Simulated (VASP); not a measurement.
System: BN, space group R3m, 2 atoms in the primitive cell; a = 2.502 Å, c = 10.119 Å (hexagonal axes). Starting point: PBE, VASP PAW PBE potentials, release 64 (N_GW, B_GW), no spin polarisation, no spin-orbit coupling, 6×6×6 k mesh, 450 eV cutoff, Gaussian smearing of 0.01 eV (VASP 6.6.1). Many-body step: G0W0 with cutoff of the response function 100 eV, frequency points 48, empty bands 41 and GW iterations 1.

In PBE the smallest gap over these k points is 4.29 eV, with direct gaps of 4.71 eV at (−0.33, 0.33, 0.00), 5.46 eV at F and 5.89 eV at L.

### What does G0W0 give?

Over the k points that were corrected, the smallest gap goes from 4.29 eV in PBE ((−0.33, 0.33, 0.00) to F) to 5.77 eV in G0W0 ((−0.33, 0.33, 0.00) to F), a change of +1.48 eV (+35 %). Counted from the valence top, the lowest empty level moves by +1.62 eV at (−0.33, 0.33, 0.00), +1.48 eV at F and +1.65 eV at L; over the 32 points that were corrected the shifts run from +0.99 to +2.05 eV: a spread of 1.06 eV on a mean of 1.64 eV, so one scissor shift doesn't describe this level. The top filled level also moves against the valence top, by −0.45 eV at (0.50, 0.33, 0.17). Down to 8.0 eV under the top, the filled levels drop by about 0.08 eV more for each eV of depth, so the valence band is stretched by about 8 %.

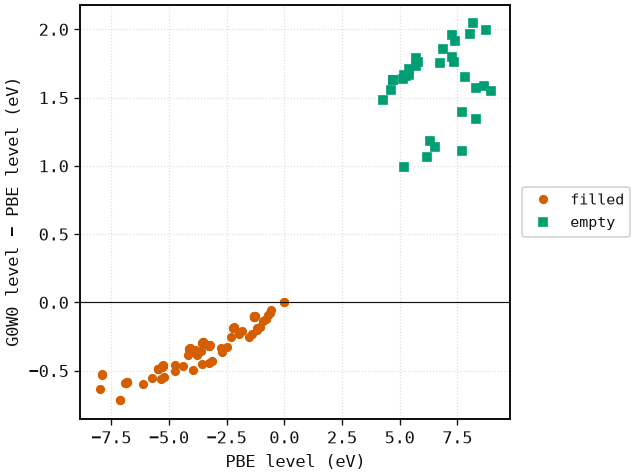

Change of each level from PBE to G0W0 against its PBE energy, both sets counted from their own valence top.

| k point | PBE direct gap (eV) | G0W0 direct gap (eV) |
| --- | --- | --- |
| (−0.33, 0.33, 0.00) | 4.71 | 6.33 |
| F | 5.46 | 7.14 |
| L | 5.89 | 7.63 |

The k mesh is coarse (spacing up to 0.49 Å⁻¹), so the values aren't converged. Bands, screening cutoff and mesh are small and nothing is extrapolated, so the quasiparticle values aren't converged. The usual form of BN is layered hexagonal.

The VASP run behind this (2 atoms in its input) took 72 s on one MPI rank of Intel Xeon 6975P-C (Granite Rapids). Command: `mpirun -np 1 vasp_std > vasp.out`. The host was shared with other jobs.
